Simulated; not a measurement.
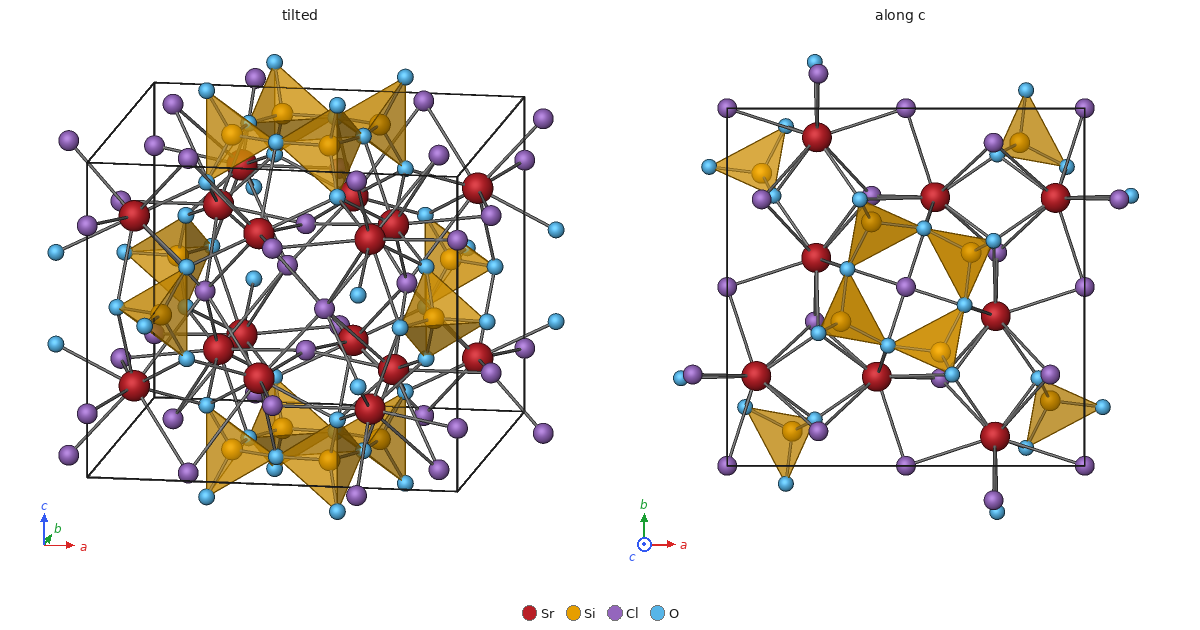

The figure gives a polyhedral picture of the atoms, viewed slightly off an axis and along the c axis. One conventional unit cell is framed, with atoms on its boundary repeated. Some atoms of the next cells are drawn as well.

Unit-cell dimensions: a = 11.295 Å, b = 11.295 Å, c = 9.671 Å, α = 90.00°, β = 90.00°, γ = 90.00°.

The composition is Sr2SiCl2O3.

Question: What lattice type does the structure have?

Answer: Body-centred tetragonal.

Question: What is the coordination of Si?

Answer: Each Si has four O in a distorted tetrahedral arrangement at about 1.6 to 1.7 Å.

Question: How far does the bonding extend?

Answer: With all bonds counted the structure is a three-dimensional framework. Leaving out the bonds to Sr, what remains is separate Si4O12 groups.

Question: What shapes are drawn, and how do they link up?

Answer: The polyhedra are SiO4 tetrahedra; they share corners.

Starting structure: a structure listed in the Materials Project. Earlier steps of the study may have refined or changed the cell and positions. A calculation with the program used it as input.

The run behind this (32 atoms in its input) needed 72 s (wall time) on one thread of Arm Neoverse V2. The command was `dft run input.yaml --threads 1 --pin off --max-ram 2560MiB --backend cpu --events-out ev --progress --plain --runs-dir out`. The host was shared, and the program was a development build.
